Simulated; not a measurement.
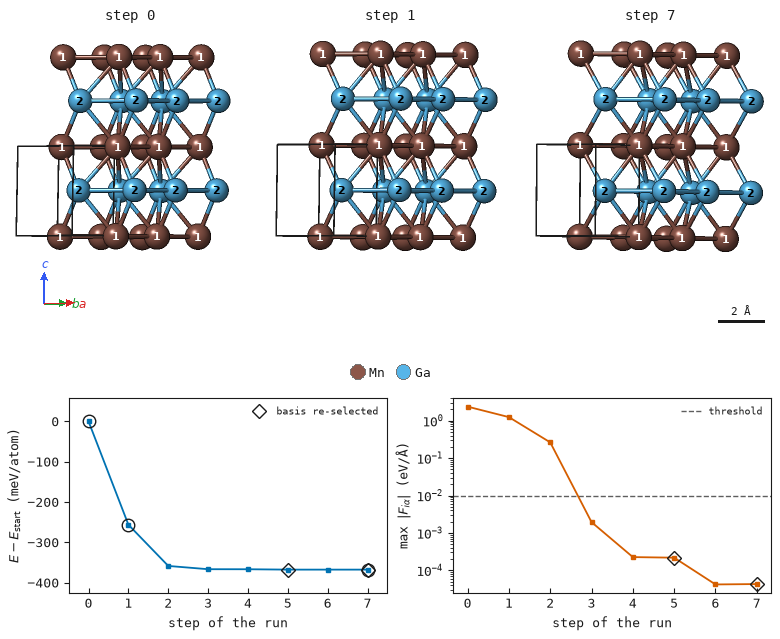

Frames of a relaxation of solid MnGa (set up in P1), marked on the history of the run. Style: ball-and-stick. Shown: the cell of the calculation, reduced to other axes, repeated 2 × 3 × 2 with one cell outlined, from a free direction. Lengths and directions refer to the drawn axes.

Case: all atoms moved at random, sigma 0.25 Å for each component, cell strained at random, sigma 0.03; relaxed back.

Computed with DFT PBEsol, scalar-relativistic, plane waves, PAW.

The input:
```yaml
crystal:
  lattice:
    - [2.5693548156, -0.0285614775, -0.0316763002]
    - [-1.3094123729, 2.2379294888, 0.0072589282]
    - [-0.0474625209, -0.0148434078, 3.9373667083]
  atoms:
    - { symbol: Mn, position: [0.0324941487, 0.1029832218, 0.0065020324], spin: 1.89 }
    - { symbol: Ga, position: [0.3008391846, 0.5636834448, 0.4934979676] }
basis:
  ecutwfc: 420
kpoints:
  mp_grid: { grid: [12, 12, 8] }
hamiltonian:
  xc: pbesol
scf:
  occupations: { method: gaussian, width: 0.15 }
output:
  forces: true
  stress: true
  eigenvalues: true
  populations: true
magnetization:
  spin_polarized: true
relax:
  adjacent_minimum: "off"
  f_tol: 0.01
  max_steps: 80
  cell: { stress_tol: 0.1 }
```

Command:
```bash
dft run input.yaml --threads 2 --pin off --max-ram 5120MiB --backend cpu --events-out ev --progress --plain --runs-dir out
```

### Describe the path.

The energy falls by 367 meV per atom in 5 accepted moves (7 points after the start). Largest force component: 2.4 eV/Å at the start, under 0.0001 eV/Å at the end. The pressure goes from 32.94 to 0.00 GPa. The SCF was repeated twice at an unchanged geometry on a basis and grid sized afresh for the cell, which shifted the energy by 0.9 meV per atom at most. The largest moves relative to the cell, 0.25 Å, are those of Mn1 and Ga2. Mn1 goes roughly along [−3 2 0]. Largest moves by element: Mn 0.25 Å, Ga 0.25 Å. The volume changes by +12.2 %, with a 2.543 → 2.690 Å (+5.8 %), b 2.570 → 2.691 Å (+4.7 %), c 3.938 → 4.026 Å (+2.2 %), α 88.6° → 90.0°, β 88.9° → 90.0°, γ 60.9° → 60.0°. Among the contacts that change: Mn1–Ga2 2.166 → 2.543 Å, Mn1–Ga2 (another image) 2.275 → 2.543 Å, Mn1–Ga2 (another image) 2.757 → 2.543 Å, Ga2–Ga2 2.543 → 2.690 Å. The space group (tolerance 0.01 Å) goes from P1 (No. 1) to P-6m2 (No. 187). Energy changes below include the shifts from bases selected anew. From step 0 to 1: Mn and Ga atoms move most (0.08 Å), volume +7.6 %, energy −256 meV per atom. From step 1 to 7: Mn and Ga atoms move most (0.17 Å), volume +4.3 %, energy −111 meV per atom.

The PBEsol cell relaxation behind this (2 atoms in its input) needed 2.4 min of wall time on 2 threads of Intel Xeon 6975P-C (Granite Rapids), with a peak memory of 0.87 GiB. The host was shared, and the program was a development build.
